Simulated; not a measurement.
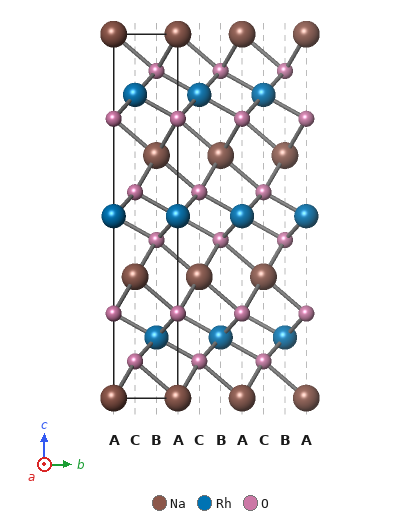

Projection along an edge of the hexagonal mesh, stacking direction c upwards. The dashed lines mark the three columns A (0, 0), B (1/3, 2/3) and C (2/3, 1/3). The sequence starts with the first layer at or above the cell's origin.

NaRhO₂ (space group R-3m, No. 166). Coordinates: the geometry relaxed with DFT, PBE, plane waves, PAW.

### List the layers of one repeat.

Na(A) – O(C) – Rh(B) – O(A) – Na(C) – O(B) – Rh(A) – O(C) – Na(B) – O(A) – Rh(C) – O(B) (twelve layers in 15.49 Å).

### How are the O layers alone stacked?

O layers alone: CABCAB, the cubic close-packed type.

### Which positions between or in the O layers do the other atoms fill?

Rh: three octahedral sites; Na: three octahedral sites in each hexagonal cell.

### What short polytype symbol fits?

Polytype symbol O3, Delmas's symbol (site of Na and number of slabs in the repeat).

Heights of the layers:

```tsv
layer	atoms (column)	height (Å)	to next (Å)
1	Na(A)	0.00	1.56
2	O(C)	1.56	1.02
3	Rh(B)	2.58	1.02
4	O(A)	3.60	1.56
5	Na(C)	5.16	1.56
6	O(B)	6.73	1.02
7	Rh(A)	7.75	1.02
8	O(C)	8.76	1.56
9	Na(B)	10.33	1.56
10	O(A)	11.89	1.02
11	Rh(C)	12.91	1.02
12	O(B)	13.93	1.56
```

The PBE relaxation behind this (4 atoms in its input) took 11 s on 2 threads of Arm Neoverse V1, with a peak memory of 0.37 GiB. Launch command: `dft run input.yaml --threads 2 --pin off --max-ram 2211MiB --backend cpu --events-out ev --progress --plain --runs-dir out`. The host was shared, so the time is rough. The program was a development build.
